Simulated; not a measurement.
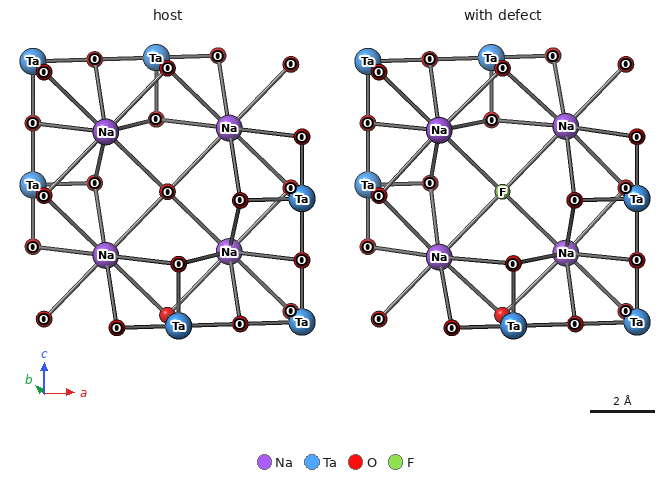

Left: perfect NaTaO3. Right: the same region with one point defect, after relaxing the atoms in a supercell of 40 sites. A ball-and-stick model of the atoms within 6.0 Å of one point, in a slice 3.4 Å thick across the line of sight, seen slightly off an axis.

Theory: DFT PBE, scalar-relativistic, plane waves, PAW. Settings: plane-wave cutoff 420 eV; k-point mesh 2 × 2 × 2; occupations gaussian; smearing width 0.01 eV; mesh shifted by (0.5, 0.5, 0.5); collinear spin. The cell is small and the k-mesh coarse, so the numbers are rough. The axes drawn are those of the host's conventional cell.

Question: Which defect is it?

Answer: An oxygen atom is replaced by fluorine.

The charge state of the cell is 0.

Question: How does the lattice respond?

Answer: In the host the O atom has 2 Ta at 1.99 Å; the F atom ends with 2 Ta at 2.08 Å. Of the host's atoms, a sodium atom moves furthest from its site, by 0.11 Å. The cell's net moment is 1.00 μB. Relaxing the atoms from the host's sites lowers the energy by 0.59 eV. At a tolerance of 0.02 Å the relaxed supercell has space group P4/mmm.

Wall-clock times with 40 atoms in the input, where recorded: PBE single point, 2.5 s on 4 threads of Intel Xeon 6975P-C (Granite Rapids); PBE relaxation, 59 s on 4 threads (processor not recorded). Each time covers all that its run computed. Some machines were shared, so the times are rough. The program was a development build.
